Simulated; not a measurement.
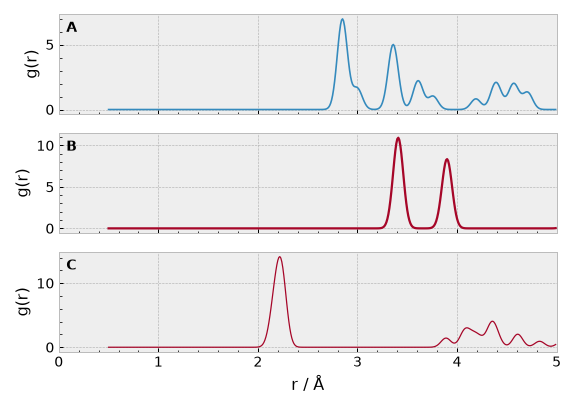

Element-resolved g(r), computed from the atomic positions of In₂O₃, each distance broadened by a Gaussian of σ = 0.05 Å. Structure used: the end point of a relaxation with the program, DFT PBE, scalar-relativistic, plane waves, PAW.

```
In O
1.0
    10.28889    0.00000    0.00000
     0.00000   10.28889    0.00000
     0.00000    0.00000   10.28889
In O
32 48
Cartesian
  5.1444 2.5722 0.3473
  0.0000 2.5722 4.7971
  2.5722 7.7167 2.5722
  2.5722 2.5722 7.7167
  0.3473 5.1444 2.5722
  4.7971 0.0000 2.5722
  0.0000 7.7167 0.3473
  5.1444 7.7167 4.7971
  2.5722 0.3473 5.1444
  0.3473 0.0000 7.7167
  7.7167 2.5722 2.5722
  2.5722 2.5722 2.5722
  4.7971 5.1444 7.7167
  2.5722 4.7971 0.0000
  7.7167 4.7971 5.1444
  7.7167 0.3473 0.0000
  0.0000 7.7167 5.4917
  5.1444 7.7167 9.9416
  7.7167 2.5722 7.7167
  7.7167 7.7167 2.5722
  5.4917 0.0000 7.7167
  9.9416 5.1444 7.7167
  5.1444 2.5722 5.4917
  0.0000 2.5722 9.9416
  7.7167 5.4917 0.0000
  5.4917 5.1444 2.5722
  2.5722 7.7167 7.7167
  7.7167 7.7167 7.7167
  9.9416 0.0000 2.5722
  7.7167 9.9416 5.1444
  2.5722 9.9416 0.0000
  2.5722 5.4917 5.1444
  4.0103 1.5894 3.9341
  1.5894 3.9341 4.0103
  3.5550 6.3548 9.1547
  1.1342 1.5894 6.3548
  3.5550 1.2104 1.1342
  9.1547 1.5894 1.2104
  1.2104 1.1342 3.5550
  3.9341 6.2786 3.5550
  9.0785 4.0103 3.5550
  9.1547 3.5550 6.3548
  6.3548 9.1547 3.5550
  1.2104 9.1547 1.5894
  6.2786 1.5894 9.0785
  6.2786 3.5550 3.9341
  3.5550 9.0785 4.0103
  3.5550 3.9341 6.2786
  1.5894 6.3548 1.1342
  6.3548 1.1342 1.5894
  4.0103 3.5550 9.0785
  1.5894 9.0785 6.2786
  1.5894 1.2104 9.1547
  9.0785 6.2786 1.5894
  3.9341 4.0103 1.5894
  1.1342 3.5550 1.2104
  9.1547 6.7338 9.0785
  6.7338 9.0785 9.1547
  8.6995 1.2104 4.0103
  6.2786 6.7338 1.2104
  8.6995 6.3548 6.2786
  4.0103 6.7338 6.3548
  6.3548 6.2786 8.6995
  9.0785 1.1342 8.6995
  3.9341 9.1547 8.6995
  4.0103 8.6995 1.2104
  1.2104 4.0103 8.6995
  6.3548 4.0103 6.7338
  1.1342 6.7338 3.9341
  1.1342 8.6995 9.0785
  8.6995 3.9341 9.1547
  8.6995 9.0785 1.1342
  6.7338 1.2104 6.2786
  1.2104 6.2786 6.7338
  9.1547 8.6995 3.9341
  6.7338 3.9341 1.1342
  6.7338 6.3548 4.0103
  3.9341 1.1342 6.7338
  9.0785 9.1547 6.7338
  6.2786 8.6995 6.3548
```

Q: The panels are unlabelled. Name the pair for each.

A: panel A is O–O (first distance 2.84–2.86 Å); panel B is In–In (first distance 3.40–3.42 Å); panel C is In–O (first distance 2.16 Å).

Q: Give the first two coordination shells of each pair (distances closer than 0.12 Å counted as one shell; neighbours averaged over all atoms of the first element).

A:
```json
{"pair": "O–O", "first shell (Å)": "2.84–2.86", "neighbours in it": "4 O per O", "second shell (Å)": "3.00", "neighbours in the second": "1"}
{"pair": "In–In", "first shell (Å)": "3.40–3.42", "neighbours in it": "6 In per In", "second shell (Å)": "3.89–3.91", "neighbours in the second": "6"}
{"pair": "In–O", "first shell (Å)": "2.16–2.25", "neighbours in it": "6 O per In", "second shell (Å)": "3.89", "neighbours in the second": "1.5"}
```

Time and hardware: the PBE cell relaxation behind this (40 atoms in its input) took 4.9 min on one thread of Intel Xeon Platinum 8259CL (Skylake/Cascade Lake), with a peak memory of 1.4 GiB. Launch command: `dft run input.yaml --threads 1 --pin off --max-ram 2560MiB --backend cpu --events-out ev --progress --plain --runs-dir out`. The host was shared with other jobs. The program was a development build.
